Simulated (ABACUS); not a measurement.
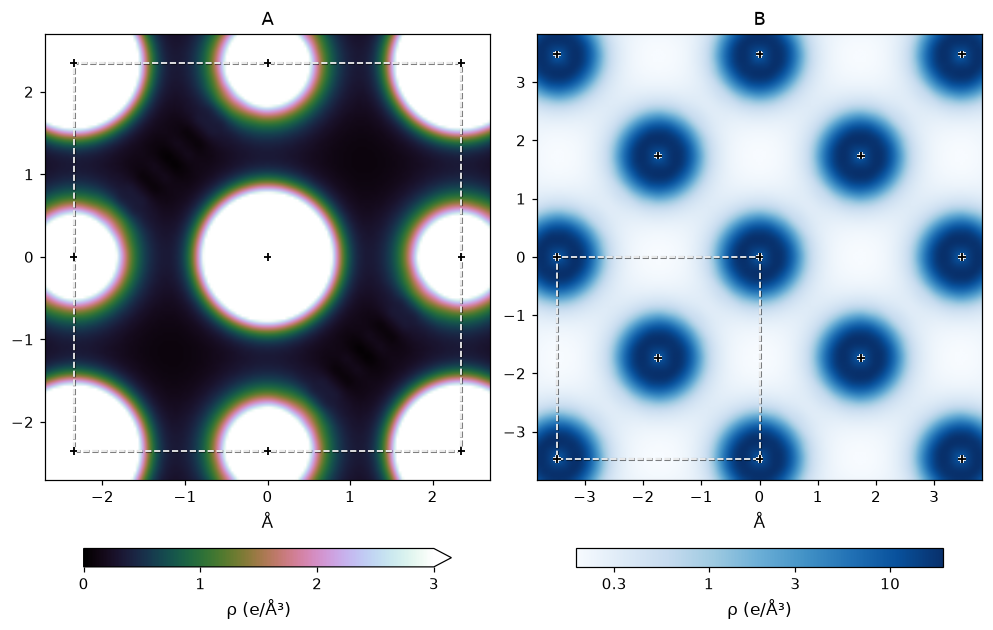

The valence electron density of 2 systems, each on a plane through atoms (crosses mark nuclei in the plane).

Computed with Kohn-Sham DFT of a periodic cell, r2SCAN, SG15 ONCV 1.2 PBE (ABACUS 3.10.1).

System 1: Ni, the (100) plane of the conventional cell. Space group Fm-3m; a cell that goes back to a database of computed crystals (as listed there, or changed since), not necessarily the ambient phase; spin-polarised.

```
Ni
1.0
     2.45730    1.41872   -2.00638
     0.00000    2.83744    2.00638
     2.45730   -1.41872    2.00638
Ni
4
Direct
  0.00000 0.00000 0.00000
  0.00000 0.50000 0.50000
  0.50000 0.50000 0.00000
  0.50000 0.00000 0.50000
```

System 2: CdO, the (010) plane of the conventional cell. Space group Fm-3m.

```xyz
8
Lattice="4.6990 0.0000 0.0000 0.0000 4.6990 0.0000 0.0000 0.0000 4.6990" Properties=species:S:1:pos:R:3 pbc="T T T"
Cd    0.0000    0.0000    0.0000
Cd    2.3495    2.3495    0.0000
Cd    2.3495    0.0000    2.3495
Cd    0.0000    2.3495    2.3495
O     2.3495    0.0000    0.0000
O     0.0000    2.3495    0.0000
O     0.0000    0.0000    2.3495
O     2.3495    2.3495    2.3495
```

### Match each panel to its system.

Panel A is system 2, CdO: the plane holds Cd and O. Cd–O (2.35 Å): ρ is about 0.36 e/Å³ halfway. Panel B is system 1, Ni: the plane holds Ni. Ni–Ni (2.46 Å): ρ at the midpoint is about 0.32 e/Å³.

Cost: of two timed runs behind this (r2SCAN band structure), the shorter took 17 s of wall time and the longer 26 s, on 4 MPI ranks of AMD EPYC 7R13 (Zen 3) or Intel Xeon Platinum 8488C (Sapphire Rapids). The hosts were shared with other jobs.
